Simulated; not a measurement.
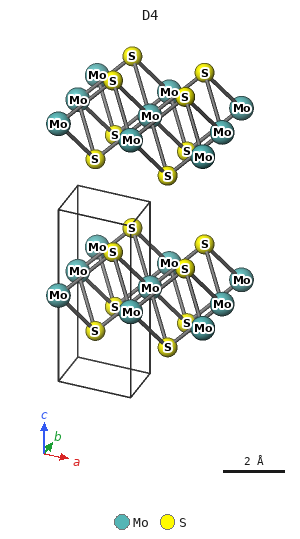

Crystalline MoS2 (set up in P-3m1), relaxed (cell and atoms) with several dispersion corrections. The picture shows the result with D4. A ball-and-stick model of the cell of the calculation, repeated 2 × 2 × 2 with one cell outlined, seen slightly off an axis.

Computed with an electronic-structure code: PBE, built-in PAW. Settings: plane-wave cutoff 420 eV; k-point mesh 9 × 9 × 4; occupations fermi-dirac; smearing width 0.05 eV; no spin polarisation; cell and atoms relaxed; force threshold 0.01 eV/Å.

```csv
dispersion correction,volume (Å³/atom),a (Å),c (Å)
D4,17.056,3.178,5.850
none,20.442,3.192,6.949
D3(BJ),16.894,3.174,5.811
D3(BJ)-ATM,?,?,?
```

**Estimate the missing row from the others, and compare with the calculation.**

With D3(BJ)-ATM the volume falls between D4 (17.056) and none (20.442). The calculation gives 17.136 Å³/atom (a = 3.177 Å, c = 5.880 Å). In order of volume: D3(BJ) < D4 < D3(BJ)-ATM < none; the spread is 21.0 %.

Whether another phase lies lower wasn't checked.

Limits of the set-up: without a dispersion correction the spacing of layers or molecules that only dispersion holds together is unreliable.

Run times: 4 timed runs behind this (inputs of 3 atoms) took 9.9 to 16 s of wall time each, on 2 threads of Arm Neoverse V1. Of these: PBE+D3(BJ) cell relaxation, 10 s; PBE+D4 cell relaxation, 12 s; PBE cell relaxation, 16 s. The times give a sense of scale, and aren't a controlled comparison. The hosts were shared, so the times are rough. The program was a development build.
